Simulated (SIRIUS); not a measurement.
System: CdI₂, space group P-3m1 (No. 164).

The given structure:
```
CELL_PARAMETERS angstrom
4.24400 0.00000 0.00000
-2.12200 3.67541 0.00000
0.00000 0.00000 6.85900
ATOMIC_POSITIONS crystal
I 0.66667 0.33333 0.75080
I 0.33333 0.66667 0.24920
Cd 0.00000 0.00000 0.00000
```

Calculation (SIRIUS 7.12.0): all-electron LAPW DFT, no spin polarisation; energies at scaled volumes of the given cell, shape and fractions fixed, counted from the fit's minimum, third-order Birch-Murnaghan fit. Level: LDA.

- k mesh: 7×7×4
- occupations: Fermi–Dirac
- smearing width: 0.05 eV
- potentials: all electron FP LAPW
- program settings: basis apw+lo standard, gk cutoff 3.31 1/bohr, pw cutoff 20 1/bohr

Describe the result: the energy against volume. The volume takes the values 33.52, 34.24, 34.95, 35.66, 36.38, 37.09, 37.80 Å³/atom.

A third-order Birch–Murnaghan fit gives V0 = 33.84 Å³/atom, B0 = 40.5 GPa and B′ = 4.9. The energy rises from 0.37 meV/atom at volume 33.52 Å³/atom to 47.20 meV/atom at 37.80 Å³/atom.

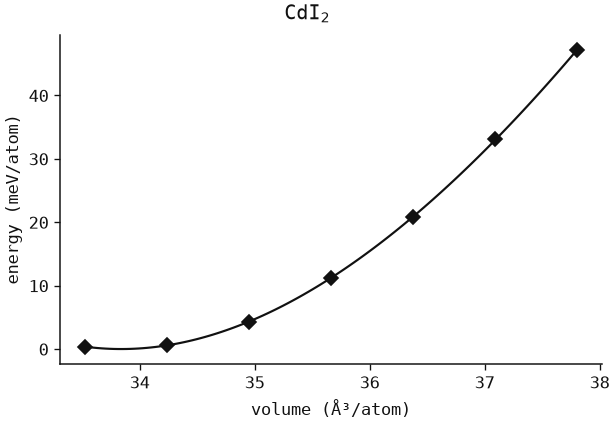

Limits of the calculation: shape and atomic fractions are frozen while scaling, which makes layered, chain and framework solids too stiff.

The LDA equation of state behind this (3 atoms in its input) took 17 min of wall time on one thread of Arm Neoverse V1. The host was shared with other jobs, which can slow a run.
